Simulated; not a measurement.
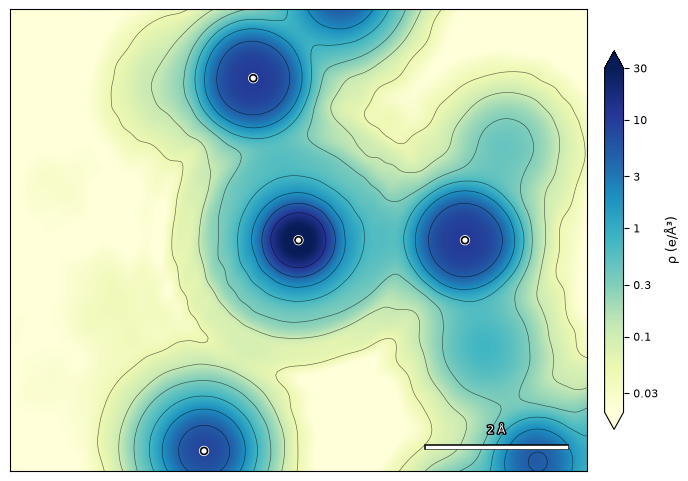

A point defect in TiO2, in a 54-site supercell (relaxed): valence pseudo-density, on a plane through the defect site (centre) and two of its neighbours; periodic copies of the defect may show near the edges. Circles mark nuclei.

Host space group P3_121; k mesh 3×3×1, Gaussian smearing of 0.05 eV; spin-polarised. The whole host distorts in the relaxation (its database cell isn't a minimum at this level), so more than the defect changes. Periodic copies of the defect are only 9.2 Å apart, so its states may overlap. The defect started at one place with small seeded moments; other sites and spin states weren't tried.

All numbers below come from an electronic-structure code, DFT PBE, scalar-relativistic, plane waves, PAW.

**Which defect is it: Se on an oxygen site, interstitial H or an oxygen vacancy?**

Se on an oxygen site: the site holds an atom whose density differs from that of its host twins. Counted by group, the number of valence electrons is unchanged (the map also holds the semicore shells that the PAW files keep).

Timing: 3 timed runs behind this (inputs of 54 atoms) took 11 s to 7 min of wall time each, on 8 threads of AMD EPYC 7R43 (Zen 3). Launch command: `dft run input.yaml --threads 8 --pin off --max-ram 16384MiB --backend cpu --events-out ev --progress --plain --runs-dir out`. The machines were shared, and the program was a development build.
